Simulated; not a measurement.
# Mg (P6_3/mmc): a series of runs

Aim: see how the results for Mg move with the level of theory and the settings. Levels: PBE0, PBEsol0, HF, r2SCAN50. Tasks: single point.

All numbers are computed with an electronic-structure code; they aren't measurements. Logs are shortened: lines on timing, memory, paths and dates and some standing lists are left out, and cuts for length are marked.

### 1 Starting point

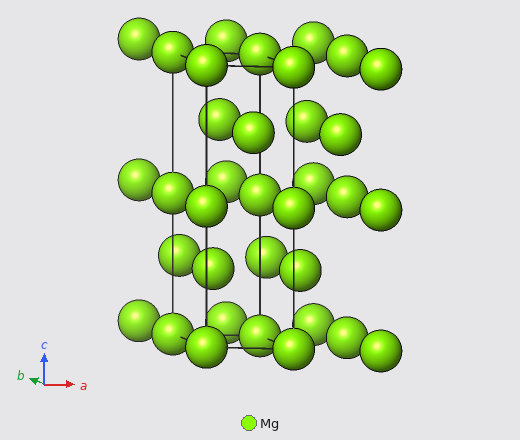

The structure, seen slightly off an axis (magnesium green).

### 2 Single point, PBE0

File input.yaml:

```yaml
crystal:
  lattice:
    - [3.1768261656, 0.0, 0.0]
    - [-1.5884130828, 2.7512121628, 0.0]
    - [0.0, 0.0, 10.31886201]
  atoms:
    - { symbol: Mg, position: [0.6666666667, 0.3333333333, 0.75] }
    - { symbol: Mg, position: [0.0, 0.0, 0.5] }
    - { symbol: Mg, position: [0.3333333333, 0.6666666667, 0.25] }
    - { symbol: Mg, position: [0.0, 0.0, 0.0] }
hamiltonian:
  xc: pbe0
  pseudopotentials: { kind: paw }
kpoints:
  mp_grid: { grid: [5, 5, 2] }
scf:
  occupations: { method: fermi_dirac, width: 0.05 }
output:
  forces: true
  stress: true
  eigenvalues: true
  write_density: true
  write_potential: true
  elf: true
  volumetric_format: npy
```

Potentials or basis: built-in PAW.

Command:

```console
> dft run input.yaml --threads 2 --pin off --max-ram 5632MiB --backend cpu --events-out ev --progress --plain --runs-dir out
```

Log:

```text
Warning: output.stress: scf.convergence.dr2_threshold = 1e-7 eV (the SCF's general default) is looser than the 4e-10 eV advised for a printed stress (1e-10 eV for each atom of the cell: 4). What an SCF threshold leaves in a stress goes as its square root, and in the free energy as the threshold itself, and one threshold admits the most on a small cell: of the crystals measured, under no hybrid functional and no lock of the moments, on runs that ended without the residual-converged pass, on stresses that held no estimate of that error, the worst erred by over 100 MPa in a component at 1e-7 eV an atom and by under 5 at 1e-10. Set scf.convergence.dr2_threshold to 4e-10 eV or tighter. The threshold is an SCF's pass mark: one that does not reach it within its budget of iterations ends unconverged, or closes short of it on a stop that the run arms, and scf.convergence.dr2_threshold's page says what that costs each kind of run
Warning: output.stress: scf.exx.energy_threshold = 1e-6 eV is looser than the 4e-8 eV advised for a stress under a hybrid functional (1e-8 eV for each atom of the cell: 4). Every SCF of the exchange loop can meet its threshold on dr2 while the loop round them stops early: no threshold on dr2 bounds what that leaves in the stress. Set scf.exx.energy_threshold to 4e-8 eV or tighter. The threshold is the loop's pass mark: a loop that does not reach it within its budget of cycles ends unconverged, and scf.exx.energy_threshold's page has the law
Warning: RAYON_NUM_THREADS=2 ignored (pool sized by the plan → 2); use --threads N
Engine: dft, x86_64-unknown-linux-gnu
Pseudopotentials: kind: paw
Pseudopotential: Mg, paw, valence charge 10, recommended cutoff 420 eV (normal), Mg.paw
Functional definition: PBE0
  parameter a = 0.25
  parameter kappa = 0.804
  parameter beta = 0.06672455060314922
  exchange = (1 - a)*pbe_x(kappa = kappa, mu = beta*pi^2/3) + a*exact_x
  correlation = pbe_c(beta = beta)
Crystal: 4 atoms, lattice volume = 90.188 Å³
Basis set: ecut = 420 eV, 1775 PW (Γ), exchange–correlation on 48×48×144 points (8 copies of the dense FFT grid, shifted against one another)
Bands: 24, of which v1, the nominal top of the filled ones, is band 20 counted from 1 (19 counted from 0)
Symmetry: 24 space group operations
Space group: P63/mmc (ITA 194), of the structure as read, at distance tolerance 4.5e-5 Å
k-points: 10 of 50
Non-local potential: Mg, projectors of the file, l = 0: 3, l = 1: 2, l = 2: 1
PAW form: soft (Blöchl's): semilocal exchange-correlation on the pseudo side does not see the compensation charge
PAW frozen core: Mg, regenerated for the run's functional, and the local potential with it (the file was generated under x = pbe(κ = 0.804, μ = 0.2195149727645171), c = pbe(β = 0.06672455060314922))
PAW one-centre angular grid: Mg, 110 points (default); XC on 64 Gauss nodes
Initial density: superposition of atomic densities (neutral atoms: chi_scale 0, normalization atom), corrected by the library's trained network
Initial wavefunctions: pseudopotential atomic-orbital guess
Functional: x = pbe(κ = 0.804, μ = 0.2195149727645171), c = pbe(β = 0.06672455060314922), warm-up for x = 0.75 pbe(κ = 0.804, μ = 0.2195149727645171) + 0.25 exact, c = pbe(β = 0.06672455060314922)
SCF iter   1: F=—  HF=-7695.232289 eV  |F-HF|=—  |Δ(HF+E_count)|=         —  Δρ=2.08e-3  dr2=5.56e-3  ethr=1.77e-3  ⟨swp⟩=13.5  Hψ=1168  notcnv=0
preconditioner: auto → none  [insulator: Δε(μ)=0.211 eV  Ē_g=5.334 eV  σ=0.050 eV  W_gap=0.71  n_scr=24 (ndim 8)  ℏωp=11.1 eV  f_vac=0.000  D(μ)=1.27/eV (n_scr^D=4)]
SCF iter   2: F=—  HF=-7695.235835 eV  |F-HF|=—  |Δ(HF+E_count)|=   3.55e-3  Δρ=9.82e-4  dr2=1.19e-3  ethr=1.39e-5  ⟨swp⟩=4.1  Hψ=518  notcnv=0  defer=4
[... 40 lines left out ...]
SCF iter   2: F=-7696.917997 eV  HF=-7696.917997 eV  |F-HF|=1.15e-9  |Δ(HF+E_count)|=   3.53e-9  Δρ=1.39e-6  dr2=2.54e-9  ethr=1.68e-11  ⟨swp⟩=3.1  Hψ=479  notcnv=0  defer=1
SCF 4 converged in 2 iterations: F = -7696.917997 eV  dr2 = 2.54e-9
  Residual-converged pass: ⟨swp⟩=3.0  Hψ=578  notcnv=0  max |occ|·‖R‖ = 2.3e-6 eV (tolerance 2.4e-6 eV)  dr2=2.56e-9  dr2_onsite=8.53e-11  max |Δocc| = 4.9e-16
hybrid outer 3: dexx = +7.897e-9 eV, tail = 5.24e-9 eV, Δε = 1.15e-4 eV (about 4.43e-5 eV left of the loop's levels), ΔF = 6.48e-17 eV/Å (tail 5.09e-4)
hybrid SCF converged: 3 outer / 17 inner (+7 warm-up), last move |dexx| = 7.90e-9 eV, tail = 5.24e-9 eV
Stability not checked: this state was not tested for a lower state beside it, because the functional holds exact exchange (a hybrid, or Hartree-Fock), whose exchange loop this test does not read (fock_operator; see scf.lower_state_search)
Free energy (F): -7696.917997 eV
Frozen-core exchange: fock
Harris-Foulkes:  -7696.917997 eV  (|F-HF|=1.15e-9)
Internal energy: -7696.912586 eV  (E = F + TS)
E sigma→0 (E₀):  -7696.915292 eV
Entropy (-TS):   -0.005411 eV (-1.353 meV/atom)
Fermi energy:    5.533447 eV
--- Per-component energies (eV) ---
  E_band       = -1574.779804
  E_kinetic    = 299.701932
  E_local      = -6454.866292  (includes V_loc(G=0)·N_el)
  E_nonlocal   = 380.135732
  E_hartree    = 2306.086452
  E_xc         = -88.423603
  E_vxc        = -113.876678  (∫ρ·V_xc dr)
  E_exx        = -220.271303  (= α·E_x^exact, valence–valence)
  E_paw        = -974.846702  (= ΣΔE_a)
  E_vpaw       = 142.495110  (= ΣTr[D̂ρ^β])
  E_aug_tail   = -0.000011  (compensation charges beyond the density's cutoff)
  E_ewald      = -2944.290850
  E_core_change = -0.137956  (= ΣΔE_core)
  E_smearing   = -0.005411  (= −TS)
  E_closure    = 0.000014  (closes the sum)
  Σ components = -7696.917997   (vs F -7696.917997, Δ=9.09e-13)
--- Forces (eV/Å), atoms counted from 1 ---
  atom   1  Mg     0.00000000     0.00000000     0.00000000
  atom   2  Mg    -0.00000000    -0.00000000     0.00000000
  atom   3  Mg     0.00000000    -0.00000000     0.00000000
  atom   4  Mg    -0.00000000    -0.00000000     0.00000000
  max |Σ_I F_I| component: 4.63e-17 eV/Å
--- Stress (GPa, compression-positive) ---
        0.011515      -0.000000       0.000000
        0.000000       0.011515       0.000000
        0.000000       0.000000       1.318621
  P = ⅓ Tr σ = 0.4472 GPa (4.472 kbar)
--- Band table (eV; the first three rows and the last of 10) ---
  k-point 0: bands = ["-76.1185", "-76.1184", "-76.0932", "-76.0931", "-41.0182", "-41.0093", "-40.9845", "-40.9838", "-40.9838", "-40.9835", "-40.9835", "-40.9755", "-40.9599", "-40.9599", "-40.9597", "-40.9597", "-2.7778", "-1.1463", "-1.1389", "3.4288", "4.0528", "11.7880", "11.7978", "18.0603"]
  k-point 1: bands = ["-76.1184", "-76.1184", "-76.0932", "-76.0932", "-41.0143", "-41.0143", "-40.9836", "-40.9836", "-40.9836", "-40.9836", "-40.9795", "-40.9795", "-40.9598", "-40.9598", "-40.9598", "-40.9598", "-2.3725", "-2.3725", "0.8633", "0.8633", "7.7891", "7.7891", "16.0156", "16.0156"]
  k-point 2: bands = ["-76.1177", "-76.1176", "-76.0925", "-76.0924", "-41.0146", "-41.0088", "-40.9951", "-40.9924", "-40.9859", "-40.9856", "-40.9805", "-40.9766", "-40.9684", "-40.9678", "-40.9620", "-40.9616", "-1.8487", "-0.2380", "-0.2301", "4.3771", "5.0121", "11.6894", "12.2797", "12.7469"]
  k-point 9: bands = ["-76.1160", "-76.1160", "-76.0909", "-76.0909", "-41.0074", "-41.0074", "-41.0073", "-41.0073", "-40.9957", "-40.9957", "-40.9806", "-40.9806", "-40.9782", "-40.9782", "-40.9706", "-40.9706", "3.9299", "3.9299", "4.1193", "4.1193", "7.4661", "7.4661", "7.8390", "7.8390"]
```

rho_z.tsv:

```text
# z_ang	rho[e/angstrom^3]
# format = dft-planar-average/11
# lattice	3.176826166	0.000000000	0.000000000
# lattice	-1.588413083	2.751212163	0.000000000
# lattice	0.000000000	0.000000000	10.318862010
# sites	4
# site	12	1.588413083	0.917070721	7.739146508
# site	12	0.000000000	0.000000000	5.159431005
# site	12	-0.000000000	1.834141442	2.579715503
# site	12	0.000000000	0.000000000	0.000000000
0.000000	1.543836e0
0.143318	1.328160e0
0.286635	8.458711e-1
0.429953	4.114893e-1
0.573270	1.859666e-1
0.716588	1.158261e-1
[... 64 lines left out ...]
10.032227	8.458711e-1
10.175544	1.328160e0
```

v_z.tsv:

```text
# z_ang	v_es[eV]	v_tot[eV]
# format = dft-planar-average/11
# xc	pbe0
# density_cutoff_ev	1680
# datasets	Mg=:simpson_from_first_knot:soft:fock:shift=0
# lattice	3.176826166	0.000000000	0.000000000
# lattice	-1.588413083	2.751212163	0.000000000
# lattice	0.000000000	0.000000000	10.318862010
# sites	4
# site	12	1.588413083	0.917070721	7.739146508
# site	12	0.000000000	0.000000000	5.159431005
# site	12	-0.000000000	1.834141442	2.579715503
# site	12	0.000000000	0.000000000	0.000000000
0.000000	-6.196536e0	-1.357855e1
0.143318	-5.443817e0	-1.275763e1
0.286635	-3.412368e0	-1.054803e1
0.429953	-7.195027e-1	-7.564286e0
0.573270	1.864666e0	-4.631593e0
0.716588	3.813660e0	-2.377771e0
[... 64 lines left out ...]
10.032227	-3.412368e0	-1.054803e1
10.175544	-5.443817e0	-1.275763e1
```

It took 10 s on 2 threads of Intel Xeon Platinum 8488C (Sapphire Rapids), shared host; peak memory 0.85 GiB.

Results:

```yaml
Free_energy: -7696.9180 eV
Pressure: 0.4 GPa
Band_gap_on_the_k_mesh: none (metal or under the smearing width)
```

Levels at points of the mesh, in eV from the Fermi level:
```
            k point  band 18  band 19  band 20  band 21  band 22  band 23
 (0.00, 0.00, 0.00)    -6.68    -6.67    -2.10    -1.48     6.25     6.26
(0.00, 0.00, -0.50)    -7.91    -4.67    -4.67     2.26     2.26    10.48
```

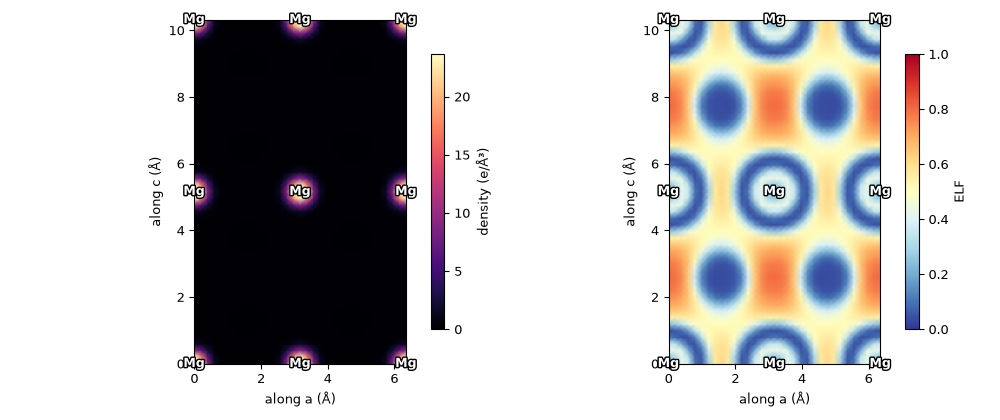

Density (left) and ELF (right) in the ac plane at y = 0.000 (fractional), which holds Mg. Only atoms in the plane are labelled; the density scale stops at 23.66 e/Å³. Both are smooth PAW fields of the valence electrons: close to the nuclei they are not physical.

ELF peaks at 0.80 between the atoms, 1.8 Å from Mg.

Caveat: the k mesh is coarse (spacing up to 0.46 Å⁻¹), so the values aren't converged, least of all with exact exchange; the PAW data sets come from PBE, with cores solved anew for the run's functional, which leaves a small shift of forces and pressure; the thresholds are loose for stress.

(Continued in part 2 of 2.)
